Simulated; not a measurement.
```
Al Cu
1.0
     2.77841    0.00000    0.00000
     0.00000    2.77841    0.00000
     0.00000    0.00000    7.51340
Al Cu
3 1
Direct
  0.00000 0.00000 0.50000
  0.50000 0.50000 0.22612
  0.50000 0.50000 0.77388
  0.00000 0.00000 0.00000
```

Space group P4/mmm; a cell that goes back to a database of computed crystals (as listed there, or changed since), not necessarily the ambient phase; computed pressure about 4 GPa in this cell; computed without spin polarisation.

These are results of an electronic-structure code, DFT PBE, scalar-relativistic, plane waves, PAW, not measurements.

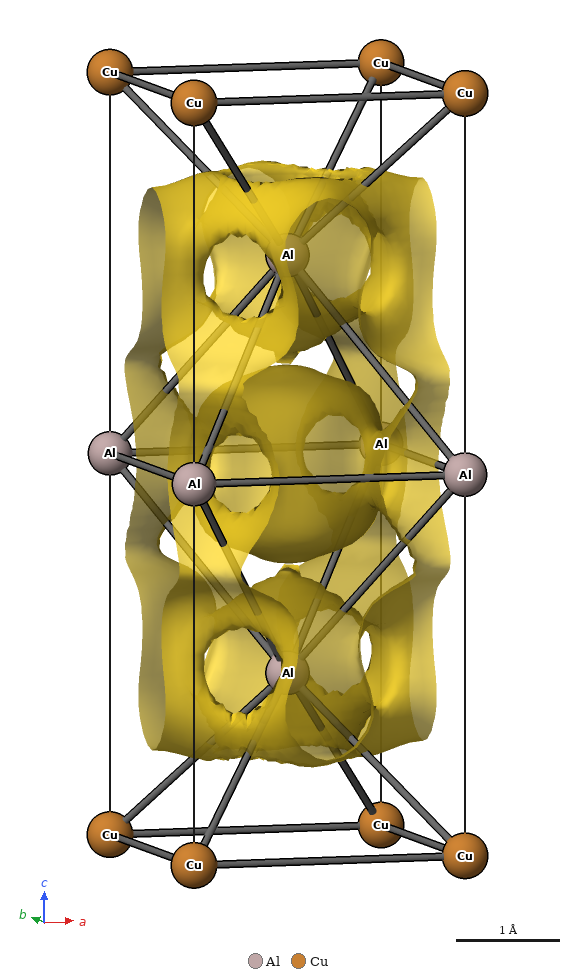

Al3Cu. Isosurface of the electron localisation function at 0.55 (yellow), seen slightly off an axis. Only the valence region is drawn (cores and ρ < 0.01 e/Å³ removed). Sticks mark near contacts.

Core electrons are frozen (PAW), and the valence fields are smoothed inside the atomic spheres.

Q: Identify the bonds, lone pairs and shells in this picture.

A: At this value the surface marks out sheets that run through the cell in two directions, counted in one cell of 4 atoms. Any copies at cell faces, edges or corners count once. Profiles from the grid: Al–Cu (2.60 Å): the ELF is about 0.45 at the midpoint. Al–Al (2.78 Å): the ELF peaks at about 0.65 between the atoms.

Q: Metal or insulator at this level of theory?

A: It is gapless in this calculation (a metal or semimetal).

Timing: a run of the PBE single point behind this (4 atoms in its input) needed 10 s on one thread of Arm Neoverse V2, with a peak memory of 0.42 GiB. The command was `dft run input.yaml --threads 1 --pin off --max-ram 2560MiB --backend cpu --events-out ev --progress --plain --runs-dir out`. The host was shared with other jobs. The program was a development build.
